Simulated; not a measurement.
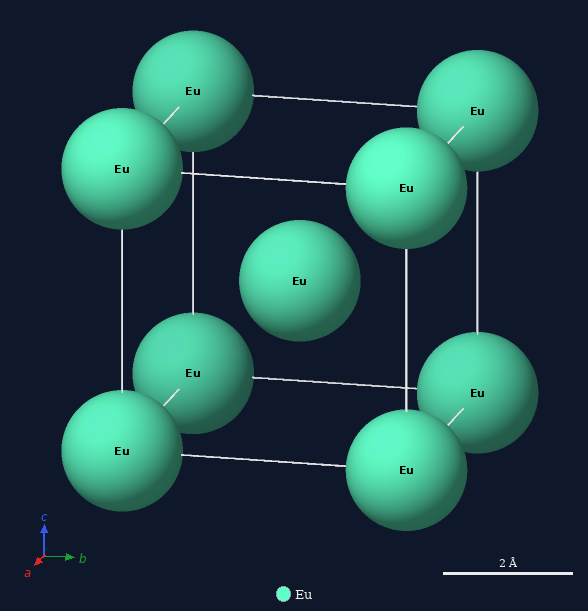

Spheres-only representation of a periodic structure, projected slightly off an axis. The edges of the conventional unit cell are marked.

The element is europium. It takes space group Im-3m (No. 229) on a body-centred cubic lattice. This arrangement goes by the name body-centred cubic (W type). The cell holds two atoms. Each Eu has eight Eu in a cubic arrangement at about 3.9 Å.

Provenance: a measured structure from the Crystallography Open Database. Earlier steps of the study may have refined or changed the cell and positions. A calculation with the program used it as input.

Run time: the run behind this took 3.2 min of wall time on one thread (processor not recorded). The program was a development build.
